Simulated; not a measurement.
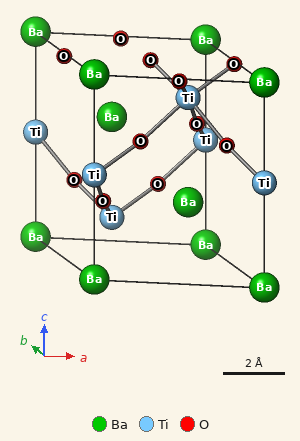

Normal modes of a crystal of BaTiO$_{3}$, at the zone centre. A ball-and-stick model of the conventional cell (3 times the calculation's cell), seen slightly off an axis. Lengths and directions refer to the drawn axes. Only the shorter bonds are drawn.

Level of theory: DFT PBE+U, scalar-relativistic, plane waves, PAW. (plane-wave cutoff 420 eV; k-point mesh 6 × 6 × 6; occupations fixed; U Ti 4.0 eV; no spin polarisation)

Frequencies are those without the non-analytic (LO–TO) term.

Give the spectrum at this point.

Answer. The calculation's cell holds 5 atoms, so there are 12 optical modes, in 8 levels. The optical modes span 4E + 3A₁ + A₂. No level is unstable.

```json
{"level": "1", "symmetry": "E", "frequency (cm⁻¹)": "151", "activity": "infrared- and Raman-active"}
{"level": "2", "symmetry": "A₁", "frequency (cm⁻¹)": "156", "activity": "infrared- and Raman-active"}
{"level": "3", "symmetry": "E", "frequency (cm⁻¹)": "197", "activity": "infrared- and Raman-active"}
{"level": "4", "symmetry": "A₁", "frequency (cm⁻¹)": "254", "activity": "infrared- and Raman-active"}
{"level": "5", "symmetry": "A₂", "frequency (cm⁻¹)": "269", "activity": "silent"}
{"level": "6", "symmetry": "E", "frequency (cm⁻¹)": "281", "activity": "infrared- and Raman-active"}
{"level": "7", "symmetry": "E", "frequency (cm⁻¹)": "456", "activity": "infrared- and Raman-active"}
{"level": "8", "symmetry": "A₁", "frequency (cm⁻¹)": "497", "activity": "infrared- and Raman-active"}
```

The modes drawn as arrows (one member of each degenerate set), 6 of the levels:

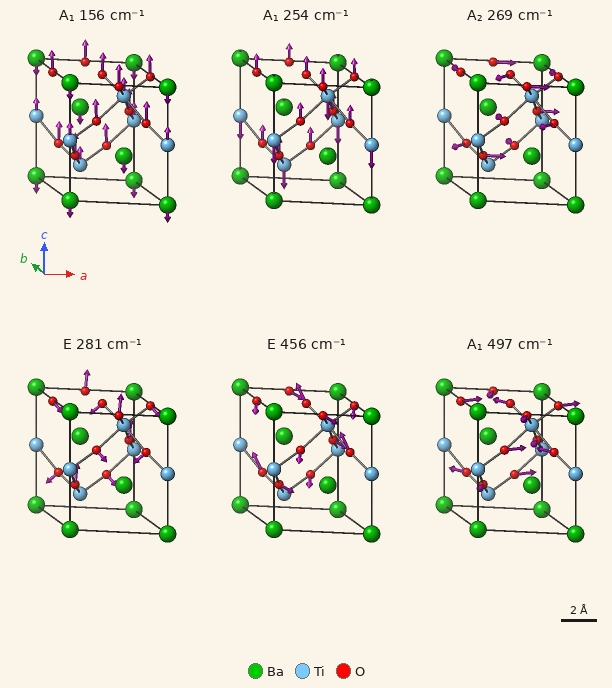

The PBE+U phonon run behind this took 6.7 min (wall time) on 4 threads of Arm Neoverse V2, with a peak memory of 3.1 GiB. Command: `dft run input.yaml --threads 4 --pin off --max-ram 12288MiB --backend cpu --events-out ev --progress --plain --runs-dir out`. The host was shared, and the program was a development build.
